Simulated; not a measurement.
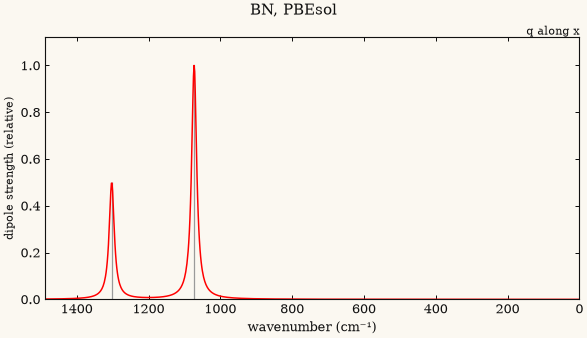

Plotted: polar optical modes, transverse and longitudinal, approaching the zone centre along x for BN, space group F-43m (No. 216). Lines are broadened by Lorentzians of 17 cm⁻¹ full width; the spectrum is scaled to its strongest line.

The given structure:
```yaml
crystal:
  lattice:
    - [0.00000, 1.79075, 1.79075]
    - [1.79075, 0.00000, 1.79075]
    - [1.79075, 1.79075, 0.00000]
  atoms:
    - { symbol: B, position: [0.00000, 0.00000, 0.00000] }
    - { symbol: N, position: [0.75000, 0.75000, 0.75000] }
```

How it was computed, with an electronic-structure code: optical phonons of an insulator on the approach to the zone centre along x, y and z with the field of polar modes, imaginary frequencies are negative; plane waves with PAW datasets. Level: PBEsol, no spin polarisation.

wave cutoff 420 eV; k mesh 12×12×12; occupations fixed; volume relative to the relaxed cell 0.98.

Q: Which of the stronger lines are transverse and which longitudinal?

A: The transverse (TO, twofold) lines lie at 1072.9 and the longitudinal (LO) ones at 1302.5 cm⁻¹, the same along x, y and z by the cubic symmetry.

The computed values:

```tsv
at	frequency (cm⁻¹)	degeneracy	dipole strength ((D/Å)²/amu)
x	1072.9	2	27.1
x	1302.5	1	13.5
```

The PBEsol phonon run behind this took 7.7 s on one thread of Intel Xeon 6975P-C (Granite Rapids), with a peak memory of 0.39 GiB. Command: `dft run input.yaml --threads 1 --pin off --max-ram 3072MiB --backend cpu --events-out ev --progress --plain --runs-dir out`. The host was shared with other jobs. The program was a development build.
